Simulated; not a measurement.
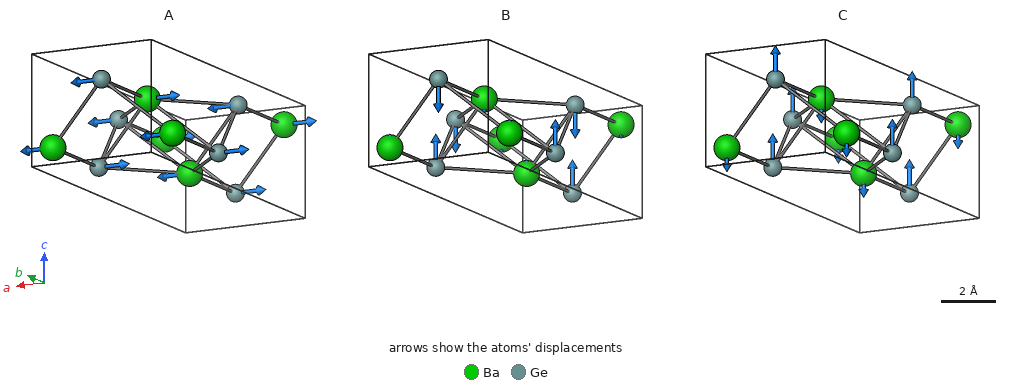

Modes of solid BaGe, space group Cmcm (No. 63), at the zone centre. The blue arrows are the displacements of the atoms (eigenvector over the root of the mass), of arbitrary overall length and sign. A ball-and-stick model of the conventional cell (2 times the calculation's cell), seen from a free direction. Lengths and directions refer to the drawn axes.

Computed with DFT PBE, scalar-relativistic, plane waves, PAW.

The frequencies depend somewhat on the k-mesh and the smearing.

> Which are infrared-active and which Raman-active?

A is B₁g, Raman-active by symmetry (74 cm⁻¹). B is B₃g, Raman-active by symmetry (168 cm⁻¹). C is B₁u, infrared-active by symmetry (99 cm⁻¹). The crystal has a centre of inversion, so no mode is both. In a metal the free carriers screen the infrared response.

Time and hardware: the PBE phonon run behind this took 3.3 min (wall time) on 2 threads (processor not recorded). The program was a development build.
